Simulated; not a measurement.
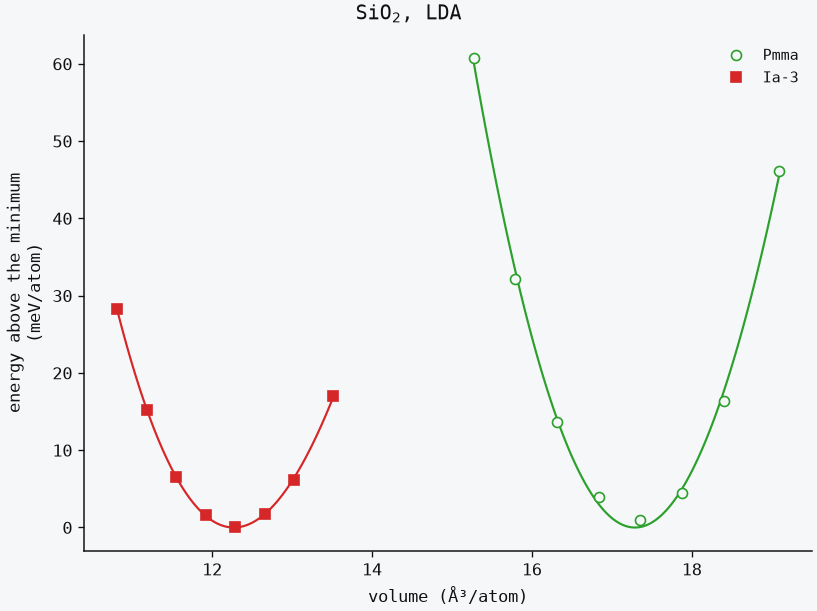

The figure shows the energy above the minimum against volume, with one curve for each structure, for SiO₂. Each energy curve has its own zero, so the curves don't rank the structures.

Method: third-order Birch-Murnaghan fit to density functional energies at scaled volumes of the given relaxed cell, shape and atoms relaxed at each volume (as far as symmetry leaves them free); energies count from the fitted minimum; plane waves with PAW datasets, Γ-centred k mesh. Level: LDA, no spin polarisation.

wave cutoff 420 eV; k mesh 4×4×4; occupations Gaussian; smearing width 0.02 eV.

Tabulate the plotted points.

Pmma:
```
volume (Å³/atom)  energy above the minimum (meV/atom)
          15.273                                 60.7
          15.794                                 32.1
          16.315                                 13.7
          16.835                                  4.0
          17.356                                  1.0
          17.877                                  4.5
          18.397                                 16.4
          19.092                                 46.1
```

Ia-3:
```
volume (Å³/atom)  energy above the minimum (meV/atom)
          10.813                                 28.3
          11.182                                 15.2
          11.551                                  6.5
          11.919                                  1.6
          12.288                                  0.1
          12.657                                  1.7
          13.025                                  6.2
          13.517                                 17.0
```

Keep in mind: poor fit (Pmma); pressure derivative unusual.

Wall time of the runs, where recorded: LDA relaxation (7 runs, 24 atoms), 30 to 43 s each; LDA fixed-volume relaxation (7 runs, 18 atoms), 1.9 to 3.2 min each; LDA cell relaxation (2 runs, 18 to 24 atoms), 90 s to 3.3 min each. They ran on 4 threads of Intel Xeon at 2.5 GHz (Skylake/Cascade Lake). The times give a sense of scale, and aren't a controlled comparison. The hosts were shared, so the times are rough. The program was a development build.
